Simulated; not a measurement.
Si

```
Si
1.0
     6.63600    0.00000    0.00000
     0.00000    6.63600    0.00000
     0.00000    0.00000    6.63600
Si
16
Direct
  0.10170 0.10170 0.10170
  0.60170 0.60170 0.60170
  0.89830 0.39830 0.10170
  0.39830 0.89830 0.60170
  0.10170 0.89830 0.39830
  0.60170 0.39830 0.89830
  0.39830 0.10170 0.89830
  0.89830 0.60170 0.39830
  0.39830 0.39830 0.39830
  0.89830 0.89830 0.89830
  0.60170 0.10170 0.39830
  0.10170 0.60170 0.89830
  0.39830 0.60170 0.10170
  0.89830 0.10170 0.60170
  0.10170 0.39830 0.60170
  0.60170 0.89830 0.10170
```

Space group Ia-3.

All numbers below come from DFT, PBE, plane-wave PAW, default files, scalar-relativistic.

What will maps of the valence pseudo-density and electron localisation function show?

Answer. Si–Si (2.39 Å): the density is about 0.53 e/Å³ at the midpoint; the ELF peaks at about 0.95 between the atoms (a covalent bond).

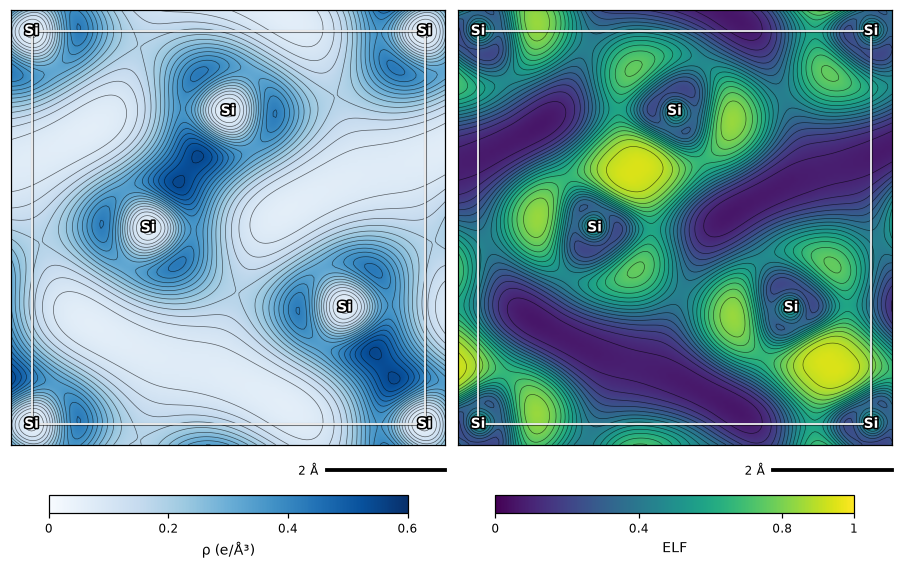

Computed valence pseudo-density and electron localisation function on the (100) plane of the conventional cell, in this order. 

Core electrons are frozen (PAW), and the valence fields are smoothed inside the atomic spheres.

Time and hardware: the run behind this (8 atoms in its input) took 17 s of wall time on one thread of Arm Neoverse V1, with a peak memory of 0.4 GiB. Command: `dft run input.yaml --threads 1 --pin off --max-ram 3072MiB --backend cpu --events-out ev --progress --plain --runs-dir out`. The host was shared, so the time is rough. The program was a development build.
